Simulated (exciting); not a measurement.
## A series of single points on Cd

System: Cd (R-3m, 1 atom in the cell).
Method: Kohn-Sham DFT of a periodic cell, PBE, all-electron LAPW+lo, shipped species files, no spin polarisation (exciting sodium).

The 7 runs differ only in the geometry, by an even scaling of the cell at fixed fractional positions. The structure derives from a Materials Project entry.

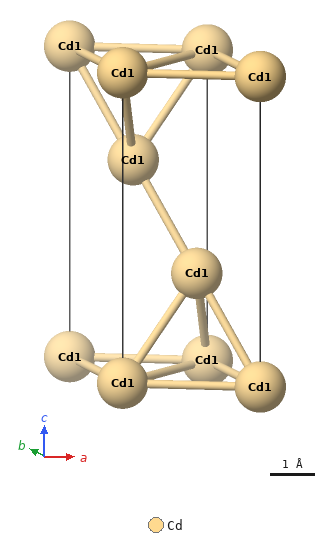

Figure 1. The structure of run 4 (ball-and-stick view of the cell 3 times as large as that of the calculation, set on its symmetry axes, seen slightly off an axis; atoms are numbered from 1 in the order of the input).

### Input of run 4
```
<input>
  <title>Cd</title>
  <structure speciespath="./" tshift="false">
    <crystal scale="1">
      <basevect>3.038734696749 1.754414295196 4.628482405394</basevect>
      <basevect>-3.038734696749 1.754414295196 4.628482405394</basevect>
      <basevect>0.000000000000 -3.508828590391 4.628482405394</basevect>
    </crystal>
    <species speciesfile="Cd.xml" rmt="2.29">
      <atom coord="0.000000000000 0.000000000000 0.000000000000"/>
    </species>
  </structure>
  <groundstate do="fromscratch" ngridk="10 10 10" rgkmax="8" gmaxvr="14" lmaxapw="10" lmaxmat="10" lmaxvr="8" xctype="GGA_PBE" stype="Fermi Dirac" swidth="0.00183747" nempty="8" ValenceRelativity="iora*" epsengy="1e-06" epspot="1e-06" maxscl="80" tforce="true" outputlevel="normal"/>
  <properties>
    <chargedensityplot>
      <plot3d>
        <box grid="16 16 16">
          <origin coord="0 0 0"/>
          <point coord="1 0 0"/>
          <point coord="0 1 0"/>
          <point coord="0 0 1"/>
        </box>
      </plot3d>
    </chargedensityplot>
    <elfplot>
      <plot3d>
        <box grid="16 16 16">
          <origin coord="0 0 0"/>
          <point coord="1 0 0"/>
          <point coord="0 1 0"/>
          <point coord="0 0 1"/>
        </box>
      </plot3d>
    </elfplot>
    <exccplot>
      <plot3d>
        <box grid="16 16 16">
          <origin coord="0 0 0"/>
          <point coord="1 0 0"/>
          <point coord="0 1 0"/>
          <point coord="0 0 1"/>
        </box>
      </plot3d>
    </exccplot>
  </properties>
</input>
```

Command:
```bash
OMP_NUM_THREADS=1 exciting_smp
```

Run 6 has the same physical settings and fractional positions; its lattice vectors (Å) are:
```
   1.629190    0.940613    2.481519
  -1.629190    0.940613    2.481519
   0.000000   -1.881226    2.481519
```

### Results, with one run withheld

```tsv
run	volume per atom (Å³)	free energy per atom, from the lowest run given (meV)
1	20.623	31.74
2	21.062	20.08
3	21.500	9.24
4	21.939	3.35
5	22.378	0.81
6	22.817	?
7	23.255	0.00
```

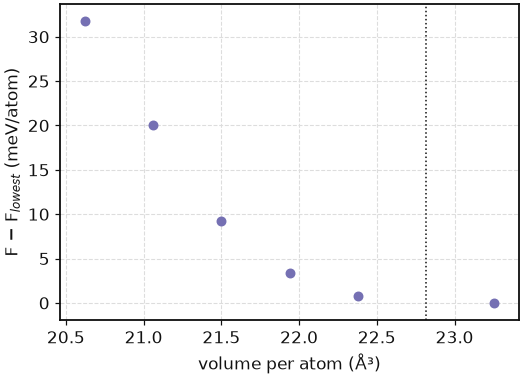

Figure 2. Free energy per atom of the runs given; the dotted line marks run 6.

Fit the runs given and predict run 6.

A cubic polynomial in V^(−2/3) (the Birch–Murnaghan form), fitted to the 6 runs given, misses them by at most 0.89 meV per atom. With x = V^(−2/3) − 0.12828 Å⁻², it reads F = 5.8373 + 3403 x + 4.4704e+05 x² + 3.5549e+06 x³ (meV per atom). At run 6 it gives −0.85 meV per atom, and the run itself gives −1.02. The fit has its minimum at 22.823 Å³ per atom, where V d²F/dV² gives 39 GPa. Cell shape and fractional positions are held, so this is the stiffness under even scaling; the relaxed bulk modulus wasn't computed.

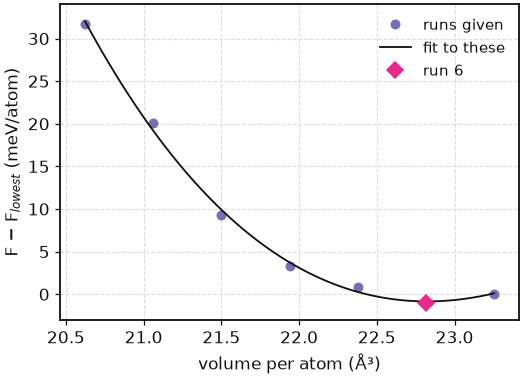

Figure 3. The fit and the withheld run.

### Some lines of the output (run 6)
```
[...]
 Fermi energy                               :         0.23327828
 DOS at Fermi energy (states/Ha/cell)       :         5.80707498
 Absolute change in total energy   (target) :  0.100278E-03  ( 0.100000E-05)
 Total energy                               :     -5596.01783195
 DOS at Fermi energy (states/Ha/cell)       :         5.80707968
 Absolute change in total energy   (target) :  0.409706E-04  ( 0.100000E-05)
 Total energy                               :     -5596.01782849
 DOS at Fermi energy (states/Ha/cell)       :         5.80707956
 Absolute change in total energy   (target) :  0.345605E-05  ( 0.100000E-05)
 Total energy                               :     -5596.01782846
 DOS at Fermi energy (states/Ha/cell)       :         5.80707934
 Absolute change in total energy   (target) :  0.281798E-07  ( 0.100000E-05)
 DOS at Fermi energy (states/Ha/cell)       :         5.80707936
 Absolute change in total energy   (target) :  0.248692E-07  ( 0.100000E-05)
```

Wall-clock times: PBE equation of state (6 runs), 31 to 47 s each; PBE single point, 58 s. They ran on one thread of Intel Xeon Platinum 8375C (Ice Lake). This isn't a like-for-like benchmark. The hosts were shared with other jobs, which can slow a run.
